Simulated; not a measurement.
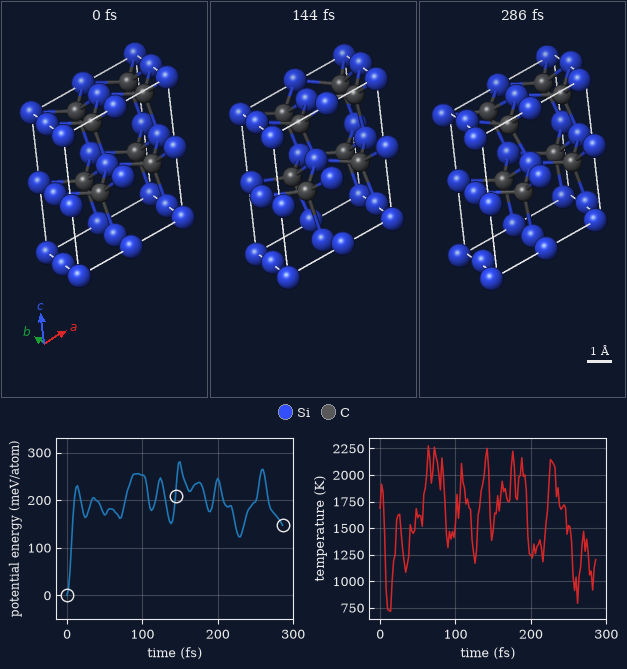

Molecular dynamics of a 16-atom cell of SiC (set up in F-43m), 286 fs long. Frames and the history of the run. The picture is a ball-and-stick view of the reduced simulation cell, seen slightly off an axis. Bonds to atoms that aren't drawn are left out. Lengths and directions refer to the drawn axes.

The calculation used an electronic-structure code, DFT PBEsol, scalar-relativistic, plane waves, PAW. Set-up: plane-wave cutoff 420 eV; k-point mesh 2 × 2 × 2; Fermi-Dirac smearing 0.155 eV; volume 1.06 times that of the reference crystal; Langevin thermostat (NVT); set temperature 1800 K; time step 2 fs; friction 0.02 per fs.

Q: What do the frames and curves show?

A: Root-mean-square distances from the starting positions over the second half, with the common drift of all atoms taken out: C 0.19 Å, Si 0.19 Å. That is small against the typical shortest distance between atoms in the first frame, about 1.9 Å: the atoms vibrate about their sites and the arrangement holds. The mean temperature in the second half is 1575 K (standard deviation 355 K). The potential energy in the second half lies on average 202 meV per atom above the first frame. The mean pressure there is −6.0 GPa.

Cost: 3.7 min on 4 threads of Arm Neoverse N1, with other jobs on the host, peak memory 0.47 GiB.
